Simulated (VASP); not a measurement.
# Run report: Al16PO23 (charge −1), efg calculation (part 3 of 4)

The same run, continued: Al16PO23 (defect cell, 40 atoms in the cell, total charge −1); Kohn-Sham DFT of a periodic cell, PBE with D3(BJ), VASP PAW PBE potentials, recommended, no spin polarisation (VASP 6.6.1); cutoff 520 eV, 3×3×3 k-mesh, fermi-dirac of 0.01 eV. The structure derives from an entry of the Crystallography Open Database.

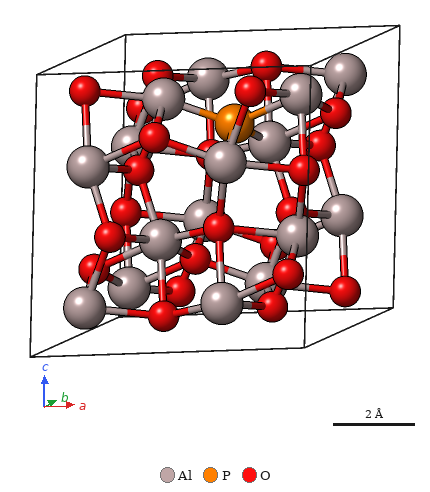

*The structure as given in the input (ball-and-stick view of the cell of the calculation, seen slightly off an axis). An atom can appear more than once, as a periodic image.*

**Parts of OUTCAR, continued**
```
 k-point     5 :      -0.3333    0.0000   -0.3333
  band No.  band energies     occupation
      1     -12.5707      2.00000
      2     -12.0318      2.00000
      3     -11.9693      2.00000
      4     -11.5862      2.00000
      5     -11.4667      2.00000
      6     -11.0956      2.00000
      7     -11.0533      2.00000
      8     -10.9583      2.00000
      9     -10.7735      2.00000
     10     -10.7128      2.00000
     11     -10.6172      2.00000
     12     -10.5786      2.00000
     13     -10.5184      2.00000
     14     -10.3703      2.00000
     15     -10.3015      2.00000
     16     -10.2462      2.00000
     17     -10.1913      2.00000
     18     -10.1258      2.00000
     19     -10.0746      2.00000
     20     -10.0306      2.00000
     21      -9.9409      2.00000
     22      -9.8433      2.00000
     23      -9.8264      2.00000
     24      -2.2209      2.00000
     25       0.0416      2.00000
     26       0.0887      2.00000
     27       0.1212      2.00000
     28       0.1873      2.00000
     29       0.3919      2.00000
     30       0.4359      2.00000
     31       0.5109      2.00000
     32       0.6527      2.00000
     33       0.8081      2.00000
     34       0.8762      2.00000
     35       1.0361      2.00000
     36       1.3080      2.00000
     37       1.3313      2.00000
     38       1.3805      2.00000
     39       1.4649      2.00000
     40       1.5827      2.00000
     41       1.7899      2.00000
     42       2.0681      2.00000
     43       2.1276      2.00000
     44       2.2225      2.00000
     45       2.3527      2.00000
     46       2.4433      2.00000
     47       2.5157      2.00000
     48       2.7229      2.00000
     49       2.8319      2.00000
     50       3.1174      2.00000
     51       3.3074      2.00000
     52       3.3655      2.00000
     53       3.4168      2.00000
     54       3.5051      2.00000
     55       3.5250      2.00000
     56       3.5719      2.00000
     57       3.7772      2.00000
     58       3.8943      2.00000
     59       3.9637      2.00000
     60       3.9958      2.00000
     61       4.0537      2.00000
     62       4.1124      2.00000
     63       4.2431      2.00000
     64       4.3208      2.00000
     65       4.3951      2.00000
     66       4.5819      2.00000
     67       4.6637      2.00000
     68       4.7202      2.00000
     69       4.7549      2.00000
     70       4.8225      2.00000
     71       4.9006      2.00000
     72       4.9519      2.00000
     73       4.9700      2.00000
     74       5.0237      2.00000
     75       5.0357      2.00000
     76       5.0734      2.00000
     77       5.1768      2.00000
     78       5.2480      2.00000
     79       5.3113      2.00000
     80       5.3566      2.00000
     81       5.4023      2.00000
     82       5.5229      2.00000
     83       5.6141      2.00000
     84       5.6433      2.00000
     85       5.7039      2.00000
     86       5.7779      2.00000
     87       5.8048      2.00000
     88       5.8760      2.00000
     89       5.9217      2.00000
     90       6.0385      2.00000
     91       6.0723      2.00000
     92       6.1387      2.00000
     93       6.2020      2.00000
     94       8.1796      2.00000
     95       8.6390      2.00000
     96       9.1946      2.00000
     97      14.0663      0.00000
     98      15.2179      0.00000
     99      15.3003      0.00000
    100      15.5310      0.00000
    101      15.6633      0.00000
    102      15.7734      0.00000
    103      15.9275      0.00000
    104      16.0521      0.00000
    105      16.1860      0.00000
    106      16.3154      0.00000
    107      16.3952      0.00000
    108      16.5146      0.00000

 [... the levels of 4 k-points are left out ...]

 k-point    10 :       0.3333    0.3333   -0.3333
  band No.  band energies     occupation
      1     -12.3793      2.00000
      2     -11.9493      2.00000
      3     -11.9290      2.00000
      4     -11.8485      2.00000
      5     -11.5448      2.00000
      6     -11.4472      2.00000
      7     -11.2883      2.00000
      8     -10.9158      2.00000
      9     -10.6057      2.00000
     10     -10.5935      2.00000
     11     -10.5051      2.00000
     12     -10.4254      2.00000
     13     -10.4018      2.00000
     14     -10.3741      2.00000
     15     -10.2682      2.00000
     16     -10.2346      2.00000
     17     -10.1998      2.00000
     18     -10.1567      2.00000
     19     -10.0732      2.00000
     20     -10.0325      2.00000
     21      -9.9534      2.00000
     22      -9.8953      2.00000
     23      -9.8246      2.00000
     24      -2.1748      2.00000
     25      -0.2393      2.00000
     26       0.0489      2.00000
     27       0.0883      2.00000
     28       0.1169      2.00000
     29       0.2205      2.00000
     30       0.4648      2.00000
     31       0.4971      2.00000
     32       0.5685      2.00000
     33       0.8163      2.00000
     34       0.9572      2.00000
     35       1.1493      2.00000
     36       1.2698      2.00000
     37       1.2878      2.00000
     38       1.3882      2.00000
     39       1.6290      2.00000
     40       1.9043      2.00000
     41       2.0365      2.00000
     42       2.2074      2.00000
     43       2.2266      2.00000
     44       2.2951      2.00000
     45       2.3501      2.00000
     46       2.3971      2.00000
     47       2.5058      2.00000
     48       2.5528      2.00000
     49       2.8269      2.00000
     50       2.9651      2.00000
     51       3.0595      2.00000
     52       3.1160      2.00000
     53       3.2230      2.00000
     54       3.3098      2.00000
     55       3.5868      2.00000
     56       3.8218      2.00000
     57       3.9108      2.00000
     58       3.9884      2.00000
     59       4.0281      2.00000
     60       4.1130      2.00000
     61       4.1488      2.00000
     62       4.2125      2.00000
     63       4.3228      2.00000
     64       4.3548      2.00000
     65       4.4929      2.00000
     66       4.5202      2.00000
     67       4.5607      2.00000
     68       4.6115      2.00000
     69       4.6587      2.00000
     70       4.7067      2.00000
     71       4.8104      2.00000
     72       4.9005      2.00000
     73       4.9513      2.00000
     74       4.9709      2.00000
     75       5.0128      2.00000
     76       5.0818      2.00000
     77       5.1276      2.00000
     78       5.2038      2.00000
     79       5.3304      2.00000
     80       5.4691      2.00000
     81       5.4840      2.00000
     82       5.5407      2.00000
     83       5.6148      2.00000
     84       5.6349      2.00000
     85       5.7698      2.00000
     86       5.8370      2.00000
     87       5.8603      2.00000
     88       5.9199      2.00000
     89       5.9369      2.00000
     90       6.0362      2.00000
     91       6.0657      2.00000
     92       6.1337      2.00000
     93       6.1776      2.00000
     94       8.1256      2.00000
     95       8.6096      2.00000
     96       9.2278      2.00000
     97      14.6240      0.00000
     98      15.2021      0.00000
     99      15.3608      0.00000
    100      15.4367      0.00000
    101      15.5555      0.00000
    102      15.6523      0.00000
    103      15.7631      0.00000
    104      16.0140      0.00000
    105      16.1034      0.00000
    106      16.1442      0.00000
    107      16.2890      0.00000
    108      16.3980      0.00000
 [bands above 108 left out]

------------------------ aborting loop because EDIFF is reached ----------------------------------------

 Edisp (eV)  -10.10028

 E8    (eV) :    -3.8352

  FORCE on cell =-STRESS in cart. coord.  units (eV):
  Direction    XX          YY          ZZ          XY          YZ          ZX
  --------------------------------------------------------------------------------------
  -------------------------------------------------------------------------------------
  Total      53.36366    53.45758    49.35703     0.00000   -14.40179     0.00000
  in kB     251.41164   251.85411   232.53523     0.00000   -67.85098     0.00000
  external pressure =      245.27 kB  Pullay stress =        0.00 kB

 VOLUME and BASIS-vectors are now :
 -----------------------------------------------------------------------------
  energy-cutoff  :      520.00
  volume of cell :      340.07
      direct lattice vectors                 reciprocal lattice vectors
    -4.760500000 -2.748475957  4.331866667    -0.105030984 -0.060639667  0.076949121
     4.760500000 -2.748475957  4.331866667     0.105030984 -0.060639667  0.076949121
     0.000000000  5.496951913  4.331866667     0.000000000  0.121279334  0.076949121

 POSITION                                       TOTAL-FORCE (eV/Angst)
 -----------------------------------------------------------------------------------
      0.00000     -0.00000      4.57653        -0.304766      0.070982      0.201925
      0.00000     -2.74848      8.90840        -0.023376      0.242473     -0.194530
     -2.38025      1.37424      8.90840        -3.518108     -0.179002      3.356989
      2.38025      1.37424      8.90840        -0.212164     -0.321476     -0.145148
      0.00000     -0.00000      1.92127        -0.023376     -0.242473      0.194530
      0.00000     -2.74848      6.25314        -0.304766     -0.070982     -0.201925
     -2.38025      1.37424      6.25314        -3.518108      0.179002     -3.356989
      2.38025      1.37424      6.25314        -0.212164      0.321476      0.145148
      0.00000     -0.00000      8.41907         4.413095     -6.841847      4.071868
      0.00000      2.74848      4.08720         0.048509     -0.049753      0.231459
      2.38025     -1.37424      4.08720        -0.108991     -0.215779     -0.194744
     -2.38025     -1.37424      4.08720         0.396468     -0.404109     -0.009757
      0.00000     -0.00000     11.07433         0.048509      0.049753     -0.231459
      0.00000      2.74848      6.74246         4.413095      6.841847     -4.071868
      2.38025     -1.37424      6.74246        -0.108991      0.215779      0.194744
     -2.38025     -1.37424      6.74246         0.396468      0.404109      0.009757
     -0.92030      1.37424      7.58077         0.274762      0.000000     -0.000000
      3.84020      1.37424      7.58077         0.112753      0.000000     -0.000000
      1.45995     -0.00000      3.24890        -0.017284     -0.059374      0.030810
      1.45995     -2.74848      7.58077        -0.017284      0.059374     -0.030810
     -0.72998     -1.48412      7.58077         0.110121     -1.426855      0.077030
     -0.72998      1.26435      3.24890        -0.052229     -0.028628     -0.178299
      1.65027      2.63859      7.58077         1.261635      0.571096      0.192207
     -3.11023      2.63859      7.58077        -2.022109      1.284378     -0.045612
      1.65027      0.10988      7.58077         1.261635     -0.571096     -0.192207
     -3.11023      0.10988      7.58077        -2.022109     -1.284378      0.045612
     -0.72998     -4.01283      7.58077        -0.052229      0.028628      0.178299
     -0.72998     -1.26435      3.24890         0.110121      1.426855     -0.077030
      0.92030     -1.37424      5.41483         0.184894     -0.000000     -0.000000
     -3.84020     -1.37424      5.41483        -0.213464     -0.000000     -0.000000
     -1.45995     -0.00000      9.74670        -0.402016     -1.367531      1.905226
     -1.45995      2.74848      5.41483        -0.402016      1.367531     -1.905226
      0.72998      1.48412      5.41483         0.713904     -0.112668     -1.072284
      0.72998     -1.26435      9.74670        -0.068722     -0.170316     -0.043547
     -1.65027     -2.63859      5.41483        -0.432342      1.014615      1.343657
      3.11023     -2.63859      5.41483         0.038900      0.163557      0.046974
     -1.65027     -0.10988      5.41483        -0.432342     -1.014615     -1.343657
      3.11023     -0.10988      5.41483         0.038900     -0.163557     -0.046974
      0.72998      4.01283      5.41483        -0.068722      0.170316      0.043547
      0.72998      1.26435      9.74670         0.713904      0.112668      1.072284
 -----------------------------------------------------------------------------------
    total drift:                               -0.007299      0.000000      0.000000

  FREE ENERGIE OF THE ION-ELECTRON SYSTEM (eV)
  ---------------------------------------------------
  free  energy   TOTEN  =      -284.9725972929 eV

  energy  without entropy=     -284.9725972929  energy(sigma->0) =     -284.97259729

 Electric field gradients (V/A^2)
---------------------------------------------------------------------
 ion       V_xx      V_yy      V_zz      V_xy      V_xz      V_yz
---------------------------------------------------------------------
   1      -3.537    -3.053     6.590    -1.307    -0.121    -1.431
   2      -2.456    -3.492     5.948     0.143    -1.067     0.445
   3     -24.147    25.793    -1.646    -2.753    42.889     2.396
   4      -3.085    -3.840     6.925     2.452    -0.784     1.794
   5      -2.456    -3.492     5.948    -0.143     1.067     0.445
   6      -3.537    -3.053     6.590     1.307     0.121    -1.431
   7     -24.147    25.793    -1.646     2.753   -42.889     2.396
   8      -3.085    -3.840     6.925    -2.452     0.784     1.794
   9       9.172   -23.093    13.921    37.003   -25.807    39.114
  10      -5.029    -1.065     6.094     0.993     2.744     0.343
  11      -2.667    -3.774     6.441    -0.614    -0.038    -1.268
  12      -2.239    -3.714     5.953    -1.891    -1.528    -2.107
  13      -5.029    -1.065     6.094    -0.993    -2.744     0.343
  14       9.172   -23.093    13.921   -37.003    25.807    39.114
  15      -2.667    -3.774     6.441     0.614     0.038    -1.268
  16      -2.239    -3.714     5.953     1.891     1.528    -2.107
  17      -5.486     2.995     2.492     0.000     0.000    30.678
  18       8.856    -4.903    -3.953     0.000     0.000   -29.877
  19       9.237    -7.090    -2.147    -1.058     1.171   -33.800
  20       9.237    -7.090    -2.147     1.058    -1.171   -33.800
  21       4.424    -8.255     3.831   -10.176    26.926    14.738
  22      -1.779     3.572    -1.793    -7.382    28.546    16.551
  23     -16.575    12.795     3.780   -11.343    29.703    16.600
  24      -7.075     5.392     1.683     4.579    27.797    16.967
  25     -16.575    12.795     3.780    11.343   -29.703    16.600
  26      -7.075     5.392     1.683    -4.579   -27.797    16.967
  27      -1.779     3.572    -1.793     7.382   -28.546    16.551
  28       4.424    -8.255     3.831    10.176   -26.926    14.738
  29      10.126    -7.108    -3.018     0.000    -0.000   -34.586
  30       9.060    -5.252    -3.808     0.000    -0.000   -34.544
  31      16.708    -4.063   -12.645    -0.358     5.756   -20.891
  32      16.708    -4.063   -12.645     0.358    -5.756   -20.891
  33      -2.029    11.460    -9.431    -6.904    36.822    16.168
  34      -3.365     7.218    -3.853    -5.215    26.859    17.697
  35       4.412     1.993    -6.404    -5.297    30.257     7.527
  36      -1.487     4.830    -3.343    -7.166    27.521    16.598
  37       4.412     1.993    -6.404     5.297   -30.257     7.527
  38      -1.487     4.830    -3.343     7.166   -27.521    16.598
  39      -3.365     7.218    -3.853     5.215   -26.859    17.697
  40      -2.029    11.460    -9.431     6.904   -36.822    16.168
---------------------------------------------------------------------

 Electric field gradients after diagonalization (V/A^2)
 (convention: |V_zz| > |V_xx| > |V_yy|)
----------------------------------------------------------------------
 ion       V_xx      V_yy      V_zz     asymmetry (V_yy - V_xx)/ V_zz
----------------------------------------------------------------------
   1      -4.717    -2.081     6.798       0.388
   2      -3.551    -2.549     6.100       0.164
   3      31.452    25.945   -57.397       0.096
   4      -6.211    -1.019     7.231       0.718
   5      -3.551    -2.549     6.100       0.164
   6      -4.717    -2.081     6.798       0.388
   7      31.452    25.945   -57.397       0.096
   8      -6.211    -1.019     7.231       0.718
   9      39.280    33.403   -72.683       0.081
  10      -5.836    -0.939     6.774       0.723
  11      -4.179    -2.417     6.597       0.267
  12      -5.593    -0.947     6.540       0.710
  13      -5.836    -0.939     6.774       0.723
  14      39.280    33.403   -72.683       0.081
  15      -4.179    -2.417     6.597       0.267
  16      -5.593    -0.947     6.540       0.710
  17     -27.936    -5.486    33.422       0.672
  18      25.453     8.856   -34.309       0.484
  19      29.395     9.113   -38.508       0.527
  20      29.395     9.113   -38.508       0.527
  21      31.344     3.304   -34.649       0.809
  22      28.819     8.612   -37.431       0.540
  23      29.279    14.855   -44.134       0.327
  24     -32.530    -1.868    34.398       0.891
  25      29.279    14.855   -44.134       0.327
  26     -32.530    -1.868    34.398       0.891
  27      28.819     8.612   -37.431       0.540
  28      31.344     3.304   -34.649       0.809
  29      29.583    10.126   -39.709       0.490
  30      30.022     9.060   -39.082       0.536
  31      19.442    10.625   -30.067       0.293
  32      19.442    10.625   -30.067       0.293
  33      33.099    14.361   -47.460       0.395
  34      27.969     8.692   -36.661       0.526
  35      29.763     4.303   -34.066       0.747
  36      27.435     9.479   -36.914       0.486
  37      29.763     4.303   -34.066       0.747
  38      27.435     9.479   -36.914       0.486
  39      27.969     8.692   -36.661       0.526
  40      33.099    14.361   -47.460       0.395
----------------------------------------------------------------------

           NMR quadrupolar parameters

 Cq : quadrupolar parameter    Cq=e*Q*V_zz/h
 eta: asymmetry parameters     (V_yy - V_xx)/ V_zz
 Q  : nuclear electric quadrupole moment in mb (millibarn)
----------------------------------------------------------------------
 ion       Cq(MHz)       eta       Q (mb)
----------------------------------------------------------------------
   1       0.016       0.388       1.000
   2       0.015       0.164       1.000
   3      -0.139       0.096       1.000
   4       0.017       0.718       1.000
   5       0.015       0.164       1.000
   6       0.016       0.388       1.000
   7      -0.139       0.096       1.000
   8       0.017       0.718       1.000
   9      -0.176       0.081       1.000
  10       0.016       0.723       1.000
  11       0.016       0.267       1.000
  12       0.016       0.710       1.000
  13       0.016       0.723       1.000
  14      -0.176       0.081       1.000
  15       0.016       0.267       1.000
  16       0.016       0.710       1.000
  17       0.081       0.672       1.000
  18      -0.083       0.484       1.000
  19      -0.093       0.527       1.000
  20      -0.093       0.527       1.000
  21      -0.084       0.809       1.000
  22      -0.091       0.540       1.000
  23      -0.107       0.327       1.000
  24       0.083       0.891       1.000
  25      -0.107       0.327       1.000
  26       0.083       0.891       1.000
  27      -0.091       0.540       1.000
  28      -0.084       0.809       1.000
  29      -0.096       0.490       1.000
  30      -0.095       0.536       1.000
  31      -0.073       0.293       1.000
  32      -0.073       0.293       1.000
  33      -0.115       0.395       1.000
  34      -0.089       0.526       1.000
  35      -0.082       0.747       1.000
  36      -0.089       0.486       1.000
  37      -0.082       0.747       1.000
  38      -0.089       0.486       1.000
  39      -0.089       0.526       1.000
  40      -0.115       0.395       1.000
----------------------------------------------------------------------
```

**CONTCAR**
```
Al16PO23
   1.00000000000000
    -4.7605000000000004   -2.7484759565000001    4.3318666666999999
     4.7605000000000004   -2.7484759565000001    4.3318666666999999
     0.0000000000000000    5.4969519129000002    4.3318666666999999
  Al              P               O
    16     1    23
Direct
     0.3521599999999978    0.3521599999999978    0.3521599999999978
     0.8521599999999978    0.8521599999999978    0.3521599999999978
     0.8521599999999978    0.3521599999999978    0.8521599999999978
     0.3521599999999978    0.8521599999999978    0.8521599999999978
     0.1478400000000022    0.1478400000000022    0.1478400000000022
     0.6478400000000022    0.6478400000000022    0.1478400000000022
     0.6478400000000022    0.1478400000000022    0.6478400000000022
     0.1478400000000022    0.6478400000000022    0.6478400000000022
     0.6478400000000022    0.6478400000000022    0.6478400000000022
     0.1478400000000022    0.1478400000000022    0.6478400000000022
     0.1478400000000022    0.6478400000000022    0.1478400000000022
     0.6478400000000022    0.1478400000000022    0.1478400000000022
     0.8521599999999978    0.8521599999999978    0.8521599999999978
     0.3521599999999978    0.3521599999999978    0.8521599999999978
```

Cost: the VASP run behind this (40 atoms in its input) needed 8 min (wall time) on one MPI rank of Intel Xeon 6975P-C (Granite Rapids). Launch command: `mpirun -np 1 vasp_std > vasp.out`. The host was shared with other jobs.
